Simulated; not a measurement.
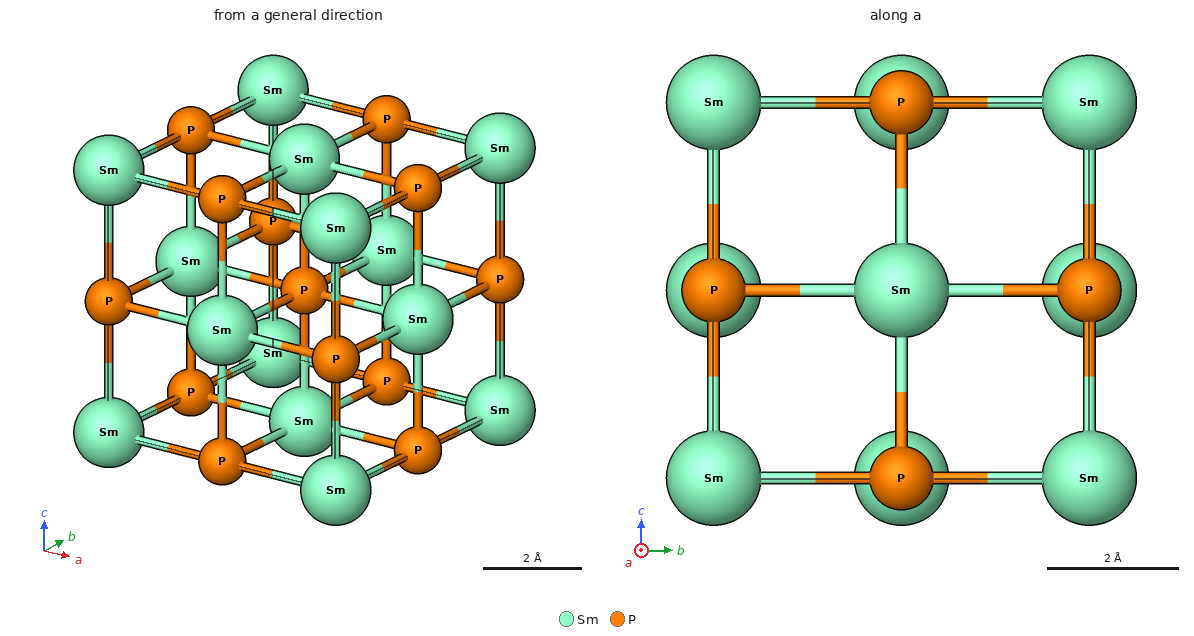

The figure gives a ball-and-stick picture of the atoms, viewed from a general direction and along the a axis. The conventional unit cell is outlined; an atom on or near a face, edge or corner is repeated at each equivalent position.

### Work out the formula from the picture.

SmP. The cell holds 4 Sm, 4 P, counting shared atoms by their share.

### State the lattice type.

Face-centred cubic.

### Give the prototype.

Rock salt (NaCl type).

### What lies around P?

Each P has six Sm in an octahedral arrangement at about 2.9 Å.

The model was built from a structure as deposited in the Crystallography Open Database. Earlier steps of the study may have refined or changed the cell and positions. It was run through an electronic-structure code as a DFT input.

Run time: the run behind this (2 atoms in its input) took 8 s of wall time on one thread of Intel Xeon Platinum 8375C (Ice Lake), with a peak memory of 0.52 GiB. The host was shared, and the program was a development build.
